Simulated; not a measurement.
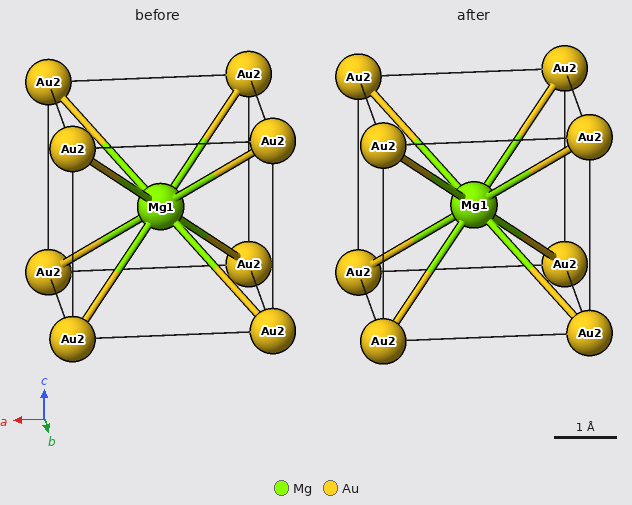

Left: a symmetric starting cell of MgAu. Right: the same structure after one change, at the same scale. A ball-and-stick model of the cell of the calculation, seen from a free direction.

Theory: DFT LDA, scalar-relativistic, plane waves, PAW. (plane-wave cutoff 420 eV; k-point mesh 14 × 14 × 14; occupations gaussian; smearing width 0.1 eV; no spin polarisation)

Q: What was changed?

A: All lengths are scaled by +3.0 % (volume +9.2 %), the atoms keeping their fractional coordinates. No relaxation follows. The starting cell wasn't computed here and needn't be at equilibrium, so pressure and forces aren't due to the change alone.

Q: And its effect?

A: Some distances before and after: Au–Mg 2.822 → 2.907 Å. The space group stays Pm-3m (No. 221). The pressure is −9.5 GPa (not all of it need come from the change, since the unchanged cell can be under pressure at this level too). All forces vanish by symmetry.

Time and hardware: the LDA single point behind this (2 atoms in its input) took 4.2 s (wall time) on one thread (processor not recorded). The command was `dft run input.yaml --threads 1 --pin off --max-ram 1331MiB --backend cpu --events-out ev --progress --plain --runs-dir out`. The program was a development build.
